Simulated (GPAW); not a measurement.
# GaP (P6_3mc) in GPAW: settings compared

One crystal, GaP, is run at these levels: BLYP+D3(BJ), BLYP+D4, PBE; tasks: relaxation of cell and atoms, single point.

Program: GPAW 26.7.0. These are calculated values, not measurements. Logs are shortened: lines on timing, memory, paths and dates and some standing lists are left out, and cuts for length are marked. The log counts tension as positive stress, the text compression.

## Step 1: The structure

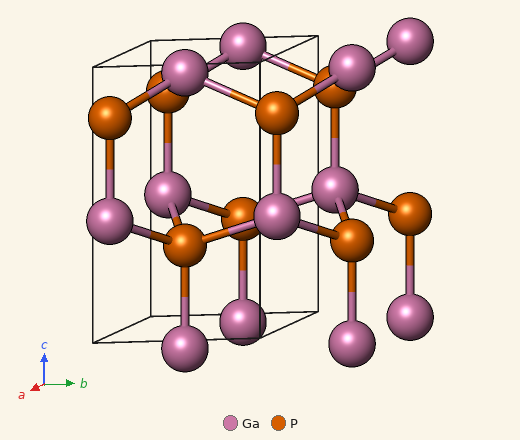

The structure, seen slightly off an axis (gallium pink, phosphorus orange).

Measurements of this composition are mostly on another form, of space group No. 216.

## Step 2: Relaxation of cell and atoms, BLYP+D3(BJ)

File run.py:

```python
from ase.calculators.mixing import SumCalculator
from ase.filters import FrechetCellFilter
from ase.io import read, write
from ase.optimize import LBFGS
from dftd3.ase import DFTD3
from gpaw import GPAW, PW, setup_paths

setup_paths.insert(0, '.')

atoms = read('GaP.xyz')

calc = GPAW(mode=PW(600),
            xc='BLYP',
            kpts={'size': (8, 8, 4), 'gamma': True},
            occupations={'name': 'fermi-dirac', 'width': 0.05},
            nbands=18,
            convergence={'density': 1e-05, 'forces': 0.0001},
            eigensolver='davidson',
            maxiter=150,
            txt='gpaw.txt')
atoms.calc = SumCalculator([calc, DFTD3(method='blyp', damping='d3bj')])
opt = LBFGS(FrechetCellFilter(atoms), trajectory='relax.traj', logfile='-')
done = opt.run(fmax=0.01, steps=100)
calc.write('gs.gpw')
write('result.traj', atoms)
print('Converged:', done)
print('Cell:', atoms.cell.cellpar().round(4))
print('Volume:', round(atoms.get_volume(), 4))
print(atoms.get_scaled_positions().round(5))
```

File GaP.xyz:

```xyz
4
Lattice="3.8417188846 0.0000000000 0.0000000000 -1.9208594423 3.3270261483 0.0000000000 0.0000000000 0.0000000000 6.3329327300" Properties=species:S:1:pos:R:3 pbc="T T T"
Ga    -0.0000000002      2.2180174323      0.0003450815
Ga     1.9208594425      1.1090087160      3.1668114465
P     -0.0000000002      2.2180174323      2.3681717595
P      1.9208594425      1.1090087160      5.5346381245
```

Potentials or basis: PAW data sets generated in the run's folder for this functional, pw.

Launch:

```sh
> gpaw-setup -f BLYP Ga P
> OMP_NUM_THREADS=1 python run.py
```

gpaw.txt:

```text
__  _  _
 | _ |_)|_||  |
 |__||  | ||/\| - 26.7.0

Input parameters:
  mode=PW(ecut=600.0),
  convergence={'density': 1e-05, 'forces': 0.0001},
  eigensolver=Davidson(niter=2),
  kpts=MonkhorstPack(size=(8, 8, 4), gamma=True),
  maxiter=150,
  nbands=18,
  occupations=Occupations(name='fermi-dirac', width=0.05),
  xc=XC(name='BLYP')

Diagonalizing LCAO Hamiltonian
Converting LCAO to pw mode

            P

            Ga
        P

        Ga

Atoms  # Å, Bohr magnetons
|   | symbol |         x |        y |        z |    initial magnetic moments |
|---|--------|-----------|----------|----------|-----------------------------|
| 0 |     Ga | -0.000000 | 2.218017 | 0.000345 | ( 0.0000,  0.0000,  0.0000) |
| 1 |     Ga |  1.920859 | 1.109009 | 3.166811 | ( 0.0000,  0.0000,  0.0000) |
| 2 |      P | -0.000000 | 2.218017 | 2.368172 | ( 0.0000,  0.0000,  0.0000) |
| 3 |      P |  1.920859 | 1.109009 | 5.534638 | ( 0.0000,  0.0000,  0.0000) |

Unit cell  # Å
| periodic |         x |        y |        z |  lengths |     angles |
|----------|-----------|----------|----------|----------|------------|
|      yes |  3.841719 | 0.000000 | 0.000000 | 3.841719 |  90.000000 |
|      yes | -1.920859 | 3.327026 | 0.000000 | 3.841719 |  90.000000 |
|      yes |  0.000000 | 0.000000 | 6.332933 | 6.332933 | 120.000000 |

Number of symmetries: 6
Symmetry operations  # r_c * U_cc + t_c -> r_c
|   | kind |            matrix            |
|---|------|------------------------------|
| 0 |  σ   |  1, 1, 0,  0,-1, 0,  0, 0, 1 |
| 1 |  E   |  1, 0, 0,  0, 1, 0,  0, 0, 1 |
| 2 |  C3  |  0, 1, 0, -1,-1, 0,  0, 0, 1 |
| 3 |  σ   |  0,-1, 0, -1, 0, 0,  0, 0, 1 |
| 4 |  σ   | -1, 0, 0,  1, 1, 0,  0, 0, 1 |
| 5 |  C3  | -1,-1, 0,  1, 0, 0,  0, 0, 1 |

BZ-sampling:
  Number of BZ points: 256
  Number of IBZ points: 35
[... 118 lines left out ...]
xc functional:
  name: BLYP with 2 nearest neighbor stencil

convergence criteria:
- Maximum integral of absolute [dens]ity change: 1e-05 electrons / valence electron
- Maximum change in the atomic [forces] across last 2 cycles: 0.0001 eV/Ang OR
Maximum error relative to the maximum force is below inf
- Maximum [total energy] change in last 3 cyles: 0.0005 eV / valence electron
- Maximum integral of absolute [eigenst]ate change: 4e-08 eV^2 / valence electron
maximum number of iterations: 150

SCF iterations
|iter     | |      energy | eigst |  dens |force |
|---------|-|-------------|-------|-------|------|
|iter:   1| |  -15.648495 | -0.22 |       |      |
|iter:   2| |  -15.576571 | -1.84 | -0.81 |      |
|iter:   3| |  -15.219296 | -1.49 | -0.84 |      |
|iter:   4| |  -15.198716 | -2.95 | -1.57 |      |
|iter:   5| |  -15.199844 | -4.19 | -1.88 |      |
|iter:   6| |  -15.199886c| -4.90 | -2.68 |      |
|iter:   7| |  -15.199888c| -5.93 | -3.29 |      |
|iter:   8| |  -15.199887c| -6.77 | -3.64 |      |
|iter:   9| |  -15.199888c| -7.45c| -4.14 |      |
|iter:  10| |  -15.199888c| -8.52c| -5.10c|      |
|iter:  11| |  -15.199888c| -9.41c| -5.61c|-3.97 |
|iter:  12| |  -15.199888c|-10.15c| -6.01c|-4.78c|

Converged in 12 steps
Energy contributions relative to reference atoms: (reference = -124405.817847)

Energy contributions:
  Kinetic:          58.285083
  Coulomb:         -51.007874
  Zero:              0.035013
  External:          0.000000
  Xc:              -22.512110
  Entropy:          -0.000000
  Spinorbit:         0.000000
  ----------------------------
  Free energy:     -15.199888
  Extrapolated:    -15.199888

dipole moment: (-0.000027, -0.000047, -12.850119)  # |e|*Ang
[... 24 lines left out ...]
Gap: 1.432 eV
Transition (v -> c):
  (s=0, k=0, n=7, [0.00, 0.00, 0.00]) -> (s=0, k=0, n=8, [0.00, 0.00, 0.00])
No difference between direct/indirect transitions

Stress tensor  # eV/Ang^3
|         x |         y |         z |
|-----------|-----------|-----------|
| -0.050273 | -0.000000 |  0.000000 |
| -0.000000 | -0.050273 |  0.000000 |
|  0.000000 |  0.000000 | -0.050721 |

Forces  # eV/Ang
|        x |       y |        z |
|----------|---------|----------|
|  0.00000 | 0.00000 |  0.01778 |  # Ga   0
| -0.00000 | 0.00000 |  0.01777 |  # Ga   1
|  0.00000 | 0.00000 | -0.01778 |  # P    2
| -0.00000 | 0.00000 | -0.01779 |  # P    3

Interpolating wave functions to new cell

            P

            Ga
        P

        Ga

Atoms  # Å, Bohr magnetons
|   | symbol |         x |        y |        z |    initial magnetic moments |
|---|--------|-----------|----------|----------|-----------------------------|
| 0 |     Ga | -0.000000 | 2.219791 | 0.000774 | ( 0.0000,  0.0000,  0.0000) |
| 1 |     Ga |  1.922396 | 1.109896 | 3.170088 | ( 0.0000,  0.0000,  0.0000) |
| 2 |      P | -0.000000 | 2.219791 | 2.369872 | ( 0.0000,  0.0000,  0.0000) |
| 3 |      P |  1.922396 | 1.109896 | 5.539186 | ( 0.0000,  0.0000,  0.0000) |

Unit cell  # Å
| periodic |         x |        y |        z |  lengths |     angles |
|----------|-----------|----------|----------|----------|------------|
|      yes |  3.844791 | 0.000000 | 0.000000 | 3.844791 |  90.000000 |
|      yes | -1.922396 | 3.329687 | 0.000000 | 3.844791 |  90.000000 |
|      yes |  0.000000 | 0.000000 | 6.338628 | 6.338628 | 120.000000 |

Number of symmetries: 6
Symmetry operations  # r_c * U_cc + t_c -> r_c
|   | kind |            matrix            |
|---|------|------------------------------|
| 0 |  σ   |  1, 1, 0,  0,-1, 0,  0, 0, 1 |
| 1 |  E   |  1, 0, 0,  0, 1, 0,  0, 0, 1 |
| 2 |  C3  |  0, 1, 0, -1,-1, 0,  0, 0, 1 |
| 3 |  σ   |  0,-1, 0, -1, 0, 0,  0, 0, 1 |
| 4 |  σ   | -1, 0, 0,  1, 1, 0,  0, 0, 1 |
| 5 |  C3  | -1,-1, 0,  1, 0, 0,  0, 0, 1 |

BZ-sampling:
  Number of BZ points: 256
  Number of IBZ points: 35
[... 121 lines left out ...]
convergence criteria:
- Maximum integral of absolute [dens]ity change: 1e-05 electrons / valence electron
- Maximum change in the atomic [forces] across last 2 cycles: 0.0001 eV/Ang OR
Maximum error relative to the maximum force is below inf
- Maximum [total energy] change in last 3 cyles: 0.0005 eV / valence electron
- Maximum integral of absolute [eigenst]ate change: 4e-08 eV^2 / valence electron
maximum number of iterations: 150

SCF iterations
|iter     | |      energy | eigst |  dens |force |
|---------|-|-------------|-------|-------|------|
|iter:   1| |  -15.210189 |       |       |      |
|iter:   2| |  -15.210162 | -5.83 | -2.68 |      |
|iter:   3| |  -15.209988c| -5.06 | -2.70 |      |
|iter:   4| |  -15.209977c| -6.21 | -3.42 |      |
|iter:   5| |  -15.209976c| -6.80 | -3.82 |      |
|iter:   6| |  -15.209976c| -7.54c| -4.28 |      |
|iter:   7| |  -15.209976c| -8.61c| -5.11c|      |
|iter:   8| |  -15.209976c| -9.74c| -5.55c|-3.59 |
|iter:   9| |  -15.209976c|-10.74c| -5.98c|-4.27c|

Converged in 9 steps
Energy contributions relative to reference atoms: (reference = -124405.817847)

Energy contributions:
  Kinetic:          57.627977
  Coulomb:         -50.460937
  Zero:              0.034776
  External:          0.000000
  Xc:              -22.411792
  Entropy:          -0.000000
  Spinorbit:         0.000000
  ----------------------------
  Free energy:     -15.209976
  Extrapolated:    -15.209976

dipole moment: (-0.000027, -0.000047, -12.864510)  # |e|*Ang
[... 444 lines left out ...]
convergence criteria:
- Maximum integral of absolute [dens]ity change: 1e-05 electrons / valence electron
- Maximum change in the atomic [forces] across last 2 cycles: 0.0001 eV/Ang OR
Maximum error relative to the maximum force is below inf
- Maximum [total energy] change in last 3 cyles: 0.0005 eV / valence electron
- Maximum integral of absolute [eigenst]ate change: 4e-08 eV^2 / valence electron
maximum number of iterations: 150

SCF iterations
|iter     | |      energy | eigst |  dens |force |
|---------|-|-------------|-------|-------|------|
|iter:   1| |  -15.275189 |       |       |      |
|iter:   2| |  -15.275184 | -6.42 | -3.08 |      |
|iter:   3| |  -15.275153c| -5.59 | -3.10 |      |
|iter:   4| |  -15.275151c| -7.24 | -3.78 |      |
|iter:   5| |  -15.275151c| -7.61c| -4.23 |      |
|iter:   6| |  -15.275151c| -8.56c| -4.84 |      |
|iter:   7| |  -15.275151c| -9.44c| -5.34c|      |
|iter:   8| |  -15.275151c|-10.42c| -6.03c|-3.91 |
|iter:   9| |  -15.275151c|-11.49c| -6.53c|-4.23c|

Converged in 9 steps
Energy contributions relative to reference atoms: (reference = -124405.817847)

Energy contributions:
  Kinetic:          52.902028
  Coulomb:         -46.527716
  Zero:              0.032939
  External:          0.000000
  Xc:              -21.682403
  Entropy:          -0.000000
  Spinorbit:         0.000000
  ----------------------------
  Free energy:     -15.275151
  Extrapolated:    -15.275151

dipole moment: (-0.000027, -0.000047, -12.998038)  # |e|*Ang
[... 203 lines left out ...]
convergence criteria:
- Maximum integral of absolute [dens]ity change: 1e-05 electrons / valence electron
- Maximum change in the atomic [forces] across last 2 cycles: 0.0001 eV/Ang OR
Maximum error relative to the maximum force is below inf
- Maximum [total energy] change in last 3 cyles: 0.0005 eV / valence electron
- Maximum integral of absolute [eigenst]ate change: 4e-08 eV^2 / valence electron
maximum number of iterations: 150

SCF iterations
|iter     | |      energy | eigst |  dens |force |
|---------|-|-------------|-------|-------|------|
|iter:   1| |  -15.276665 |       |       |      |
|iter:   2| |  -15.276652 | -5.95 | -2.92 |      |
|iter:   3| |  -15.276572c| -5.08 | -2.94 |      |
|iter:   4| |  -15.276567c| -7.10 | -3.59 |      |
|iter:   5| |  -15.276567c| -7.39 | -4.10 |      |
|iter:   6| |  -15.276567c| -8.81c| -4.76 |      |
|iter:   7| |  -15.276567c| -9.72c| -5.39c|      |
|iter:   8| |  -15.276567c|-10.48c| -5.89c|-3.70 |
|iter:   9| |  -15.276567c|-11.43c| -6.47c|-4.40c|

Converged in 9 steps
Energy contributions relative to reference atoms: (reference = -124405.817847)

Energy contributions:
  Kinetic:          52.798205
  Coulomb:         -46.441578
  Zero:              0.032901
  External:          0.000000
  Xc:              -21.666095
  Entropy:          -0.000000
  Spinorbit:         0.000000
  ----------------------------
  Free energy:     -15.276567
  Extrapolated:    -15.276567

dipole moment: (-0.000027, -0.000047, -13.012150)  # |e|*Ang
[... 29 lines left out ...]
Stress tensor  # eV/Ang^3
|         x |         y |         z |
|-----------|-----------|-----------|
| -0.037351 |  0.000000 | -0.000000 |
|  0.000000 | -0.037351 | -0.000000 |
| -0.000000 | -0.000000 | -0.037071 |

Forces  # eV/Ang
|        x |        y |        z |
|----------|----------|----------|
| -0.00000 | -0.00000 | -0.01374 |  # Ga   0
|  0.00000 |  0.00000 | -0.01376 |  # Ga   1
|  0.00000 |  0.00000 |  0.01372 |  # P    2
| -0.00000 |  0.00000 |  0.01375 |  # P    3

# Writing to gs.gpw (mode='')
```

It took 1.8 min on 1 thread of Arm Neoverse V2, shared host; peak memory 0.25 GiB.

Results:

| Item | Value |
| --- | --- |
| Free energy | -18.0392 eV |
| Relaxed volume | 20.67 Å³/atom |
| Relaxed cell | a = 3.867 Å, b = 3.867 Å, c = 6.384 Å, α = 90.00°, β = 90.00°, γ = 120.00° |
| Space group after relaxing (to 0.05 Å) | P6_3mc (No. 186) |
| Energy gained by relaxing | 2.5 meV/atom |
| Ionic steps | 5 |
| Pressure after relaxing | 0.0 GPa |
| Band gap on the k mesh | 1.39 eV, direct |
| Dispersion energy per atom | -0.691 eV |

Stress tensor (GPa, compression positive):
```
-0.05  0.00  0.00
 0.00 -0.05  0.00
 0.00  0.00  0.04
```

The path:
```csv
step,energy change (eV),largest force (eV/Å),pressure (GPa),volume (Å³)
1,0.0000,0.0300,1.85,80.94
2,-0.0023,0.0206,1.62,81.15
3,-0.0100,0.0283,0.07,82.60
4,-0.0101,0.0196,0.01,82.66
5,-0.0101,0.0018,-0.02,82.69
```

Final structure:
```cif
data_structure
_symmetry_space_group_name_H-M 'P 1'
_symmetry_Int_Tables_number 1
_cell_length_a 3.8673
_cell_length_b 3.8673
_cell_length_c 6.3845
_cell_angle_alpha 90.000
_cell_angle_beta 90.000
_cell_angle_gamma 120.000
_cell_volume 82.69
loop_
_atom_site_label
_atom_site_type_symbol
_atom_site_fract_x
_atom_site_fract_y
_atom_site_fract_z
_atom_site_occupancy
Ga1 Ga 0.33333 0.66667 0.00033 1
Ga2 Ga 0.66667 0.33333 0.50033 1
P1 P 0.33333 0.66667 0.37367 1
P2 P 0.66667 0.33333 0.87367 1
```

Levels at points of the mesh, in eV from the valence-band top:
```csv
k point,band 4,band 5,band 6,band 7,band 8,band 9,band 10,band 11,band 12,band 13
"(0.00, 0.00, 0.00)",-1.18,-1.18,-0.20,0.00,0.00,1.39,1.60,3.74,3.74,4.10
"(0.00, 0.00, 0.50)",-3.99,-0.67,-0.67,-0.67,-0.67,2.13,2.13,4.51,4.51,4.51
"(0.50, 0.50, 0.00)",-5.60,-4.01,-2.62,-2.34,-1.16,1.69,2.85,3.93,4.74,5.89
"(0.50, 0.50, 0.50)",-6.57,-2.11,-2.11,-2.01,-2.01,1.75,1.75,3.23,3.23,6.96
```

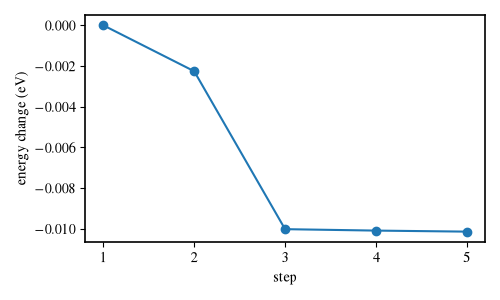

Energy along the run.

Caveat: the data sets keep Ga 3d, Li 1s and Be 1s frozen, and some such compounds lay over 1.5 % in volume off other programs; later steps reuse the first step's grids. A k mesh can miss the band edges.

## Step 3: Relaxation of cell and atoms, BLYP+D4

run.py, as its differences from that of step 2:

```diff
@@ -3,4 +3,4 @@
 from ase.io import read, write
-from ase.optimize import LBFGS
-from dftd3.ase import DFTD3
+from ase.optimize import BFGS
+from dftd4.ase import DFTD4
 from gpaw import GPAW, PW, setup_paths
@@ -20,5 +20,5 @@
             txt='gpaw.txt')
-atoms.calc = SumCalculator([calc, DFTD3(method='blyp', damping='d3bj')])
-opt = LBFGS(FrechetCellFilter(atoms), trajectory='relax.traj', logfile='-')
-done = opt.run(fmax=0.01, steps=100)
+atoms.calc = SumCalculator([calc, DFTD4(method='blyp')])
+opt = BFGS(FrechetCellFilter(atoms), trajectory='relax.traj', logfile='-')
+done = opt.run(fmax=0.02, steps=100)
 calc.write('gs.gpw')
```

GaP.xyz is that of step 2.

Potentials or basis: PAW data sets generated in the run's folder for this functional, pw.

Launch:

```sh
> gpaw-setup -f BLYP Ga P
> OMP_NUM_THREADS=1 python run.py
```

Wall time 2.7 min (1 thread of Arm Neoverse V2, shared host); peak memory 0.31 GiB.

The run converged. Its results:

* Free energy: -18.3415 eV
* Relaxed volume: 20.57 Å³/atom
* Relaxed cell: a = 3.861 Å, b = 3.861 Å, c = 6.375 Å, α = 90.00°, β = 90.00°, γ = 120.00°
* Space group after relaxing (to 0.05 Å): P6_3mc (No. 186)
* Energy gained by relaxing: 1.6 meV/atom
* Ionic steps: 5
* Pressure after relaxing: 0.0 GPa
* Band gap on the k mesh: 1.40 eV, direct
* Dispersion energy per atom: -0.770 eV

Stress tensor (GPa, compression positive):
```
-0.05  0.00  0.00
 0.00 -0.05  0.00
 0.00  0.00  0.05
```

Step by step:
```tsv
step	energy change (eV)	largest force (eV/Å)	pressure (GPa)	volume (Å³)
1	0.0000	0.0309	1.44	80.94
2	-0.0014	0.0215	1.26	81.10
3	-0.0061	0.0273	0.06	82.22
4	-0.0062	0.0189	0.02	82.26
5	-0.0063	0.0005	-0.02	82.30
```

Final structure:
```cif
data_structure
_symmetry_space_group_name_H-M 'P 1'
_symmetry_Int_Tables_number 1
_cell_length_a 3.8609
_cell_length_b 3.8609
_cell_length_c 6.3749
_cell_angle_alpha 90.000
_cell_angle_beta 90.000
_cell_angle_gamma 120.000
_cell_volume 82.30
loop_
_atom_site_label
_atom_site_type_symbol
_atom_site_fract_x
_atom_site_fract_y
_atom_site_fract_z
_atom_site_occupancy
Ga1 Ga 0.33333 0.66667 0.00035 1
Ga2 Ga 0.66667 0.33333 0.50035 1
P1 P 0.33333 0.66667 0.37365 1
P2 P 0.66667 0.33333 0.87365 1
```

Levels at points of the mesh, in eV from the valence-band top:
| k point | band 4 | band 5 | band 6 | band 7 | band 8 | band 9 | band 10 | band 11 | band 12 | band 13 |
| --- | --- | --- | --- | --- | --- | --- | --- | --- | --- | --- |
| (0.00, 0.00, 0.00) | -1.19 | -1.19 | -0.20 | 0.00 | 0.00 | 1.40 | 1.64 | 3.74 | 3.74 | 4.10 |
| (0.00, 0.00, 0.50) | -4.00 | -0.67 | -0.67 | -0.67 | -0.67 | 2.15 | 2.15 | 4.51 | 4.51 | 4.51 |
| (0.50, 0.00, 0.00) | -5.61 | -4.04 | -2.63 | -2.36 | -1.16 | 1.69 | 2.87 | 3.93 | 4.74 | 5.89 |
| (0.50, 0.00, 0.50) | -6.59 | -2.12 | -2.12 | -2.02 | -2.02 | 1.76 | 1.76 | 3.23 | 3.23 | 6.97 |
| (0.50, 0.50, 0.00) | -5.61 | -4.04 | -2.63 | -2.36 | -1.16 | 1.69 | 2.87 | 3.93 | 4.74 | 5.89 |
| (0.50, 0.50, 0.50) | -6.59 | -2.12 | -2.12 | -2.02 | -2.02 | 1.76 | 1.76 | 3.23 | 3.23 | 6.97 |

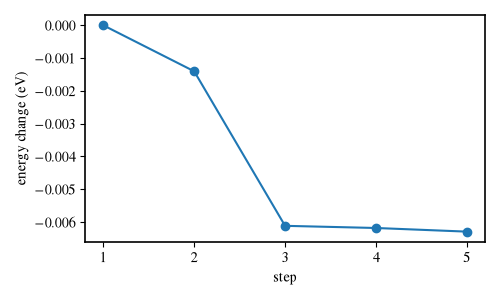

Energy along the run.

Caveat: the data sets keep Ga 3d, Li 1s and Be 1s frozen, and some such compounds lay over 1.5 % in volume off other programs; later steps reuse the first step's grids.

(Part 1 of 2 ends here.)
